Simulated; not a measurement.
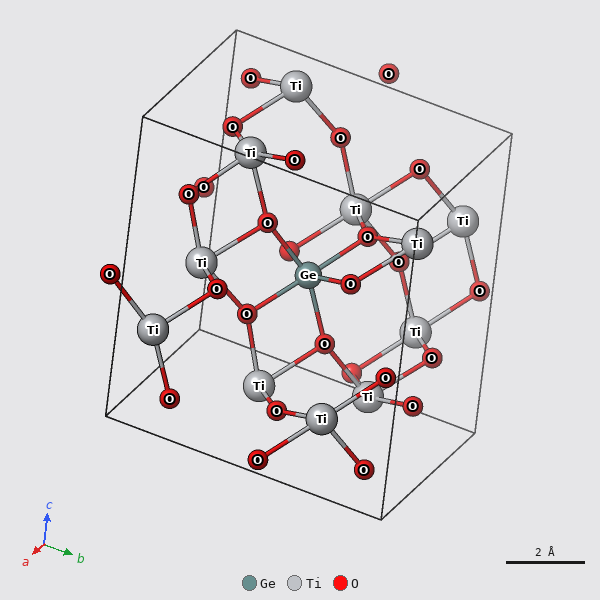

This ball-and-stick model is shown slightly off an axis. Thin lines show the supercell, with boundary atoms drawn in all their periodic places. The host is TiO2, in a cell of 30 sites, and the cell carries a charge of -1.

Spot the defect.

Germanium on a titanium site (a substitutional impurity). It is bonded to six O in a distorted octahedral arrangement at about 1.9 Å. Some metal-metal contacts may not be counted.

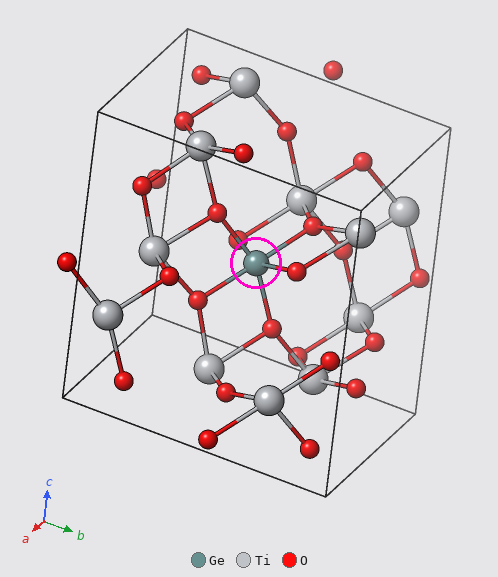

The same cell with a ring at the defect's site.

The atoms were relaxed in the host's cell with DFT PBE+U, scalar-relativistic, plane waves, PAW.

Cost: the PBE+U relaxation behind this (30 atoms in its input) took 2.3 min on 4 threads of AMD EPYC 9R45 (Zen 5), with a peak memory of 1.8 GiB. The machine was shared, so the time is rough. The program was a development build.
